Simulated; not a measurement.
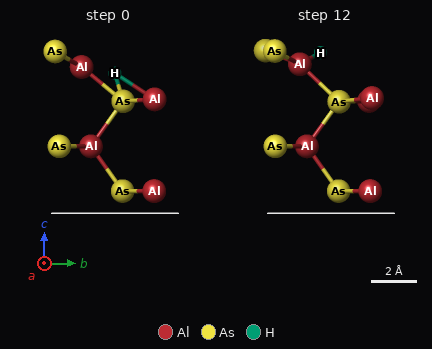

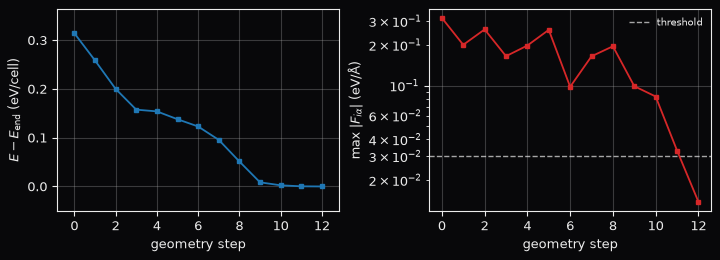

First and last geometry of a constrained relaxation of a slab of composition Al$_{8}$As$_{8}$H (cut from the F-43m phase), with the history of the run. The picture is a ball-and-stick view of the cell of the calculation, outlined in the plane, without the vacuum (origin shifted), seen along the a axis.

Case: H put at a hollow Al-As-Al site. The slab is the (1 1 0) face of AlAs with H on it. 8 atoms are held fixed.

Level of theory: DFT PBE+D3(BJ), scalar-relativistic, plane waves, PAW. (plane-wave cutoff 420 eV; k-point mesh 4 × 5 × 1; occupations gaussian; smearing width 0.05 eV; collinear spin; dipole correction; atoms relaxed in a fixed cell; force threshold 0.03 eV/Å; at most 70 steps)

Question: Did the run converge, and what did it change?

Answer: It converged. The energy falls by 0.314 eV per cell of the calculation in 12 geometry steps. The largest force component left free by the constraints goes from 0.32 to 0.014 eV/Å. The atom that moves furthest is the H atom (1.04 Å at 27° to the normal (+c side)). Largest moves by element: H 1.04 Å, As 0.26 Å, Al 0.21 Å. The lattice vectors keep their values. Near-neighbour distances that change, for instance: Al–H 2.119 → 3.065 Å, As–H 2.388 → 3.108 Å, Al–H 2.514 → 2.142 Å, Al–As 2.428 → 2.490 Å. Among the angles between lasting bonds that change: Al–As–Al 111.1° → 96.8°, As–Al–As 123.9° → 115.3°, As–Al–As 123.9° → 131.8°. The program noted that the starting moments weren't kept.

Limits of the set-up: the periodic images lie only 5.7 Å apart, so the values are limited by the cell's size.

The PBE+D3(BJ) relaxation behind this (17 atoms in its input) needed 8.7 min on 4 threads of Intel Xeon 6975P-C (Granite Rapids), with a peak memory of 3.2 GiB. Launch command: `dft run input.yaml --threads 4 --pin off --max-ram 10240MiB --backend cpu --events-out ev --progress --plain --runs-dir out`. The host was shared, and the program was a development build.
